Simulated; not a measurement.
The structure in question:

```xyz
12
Lattice="4.0239 0.0000 0.0000 0.0000 4.0239 0.0000 0.0000 0.0000 7.5969" Properties=species:S:1:pos:R:3 pbc="T T T"
Mo    0.0000    0.0000    2.0115
Mo    2.0119    0.0000    0.1123
Mo    2.0119    0.0000    3.6861
Mo    2.0119    2.0119    1.7869
N     0.0000    0.0000    0.0000
N     0.0000    2.0119    1.8992
Mo    2.0119    2.0119    5.8100
Mo    0.0000    2.0119    3.9108
Mo    0.0000    2.0119    7.4845
Mo    0.0000    0.0000    5.5853
N     2.0119    2.0119    3.7984
N     2.0119    0.0000    5.6976
```

### Describe what this structure looks like.

It has the composition Mo2N. Space group I4_1/amd (No. 141), lattice body-centred tetragonal. With Z = 4, the cell contains 8 Mo, 4 N. Within bonding distance, the neighbour counts come to Mo 15 and N 6.

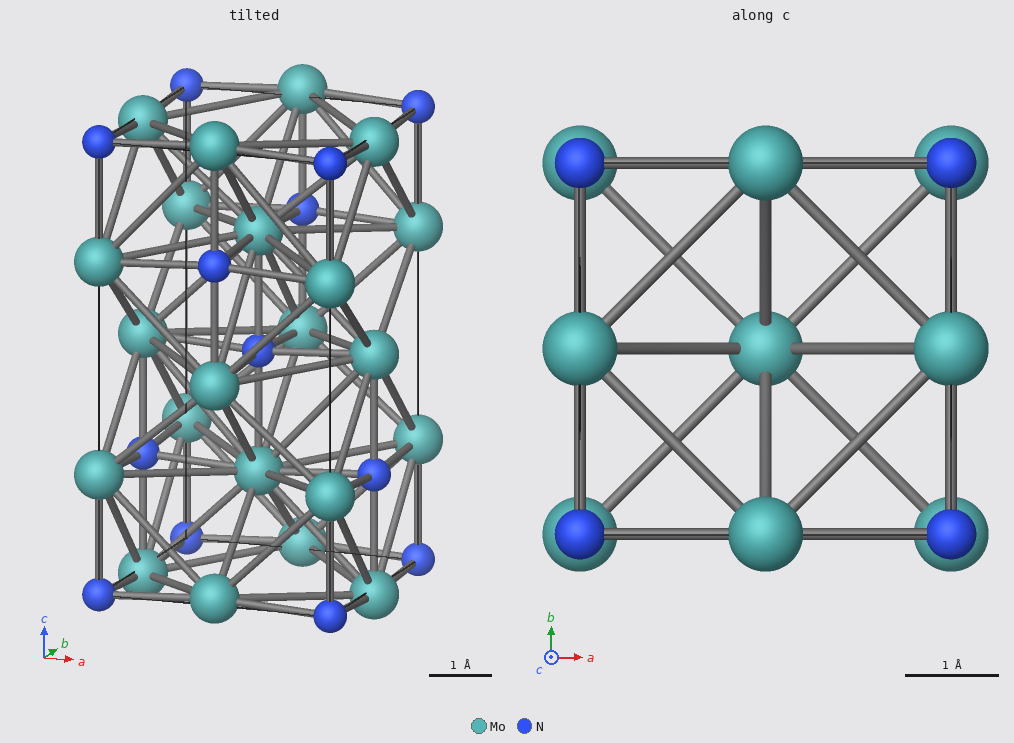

Ball-and-stick drawing of the structure, looking slightly off an axis and along the c axis. One conventional unit cell is framed, with atoms on its boundary repeated. Colours: molybdenum teal, nitrogen blue.

Its origin is a structure as deposited in the Crystallography Open Database. The cell was then strained or its atoms displaced on purpose. The atoms were relaxed in a fixed cell with DFT PBEsol, scalar-relativistic, plane waves, PAW.

At this level of theory the run's own cell isn't at rest (compressed, at 61 GPa), so its distances can differ from those at equilibrium, the more so the softer the solid.

The PBEsol relaxation behind this (12 atoms in its input) took 2.4 min of wall time on one thread of Arm Neoverse V1, with a peak memory of 0.65 GiB. Launch command: `dft run input.yaml --threads 1 --pin off --max-ram 2560MiB --backend cpu --events-out ev --progress --plain --runs-dir out`. The host was shared, and the program was a development build.
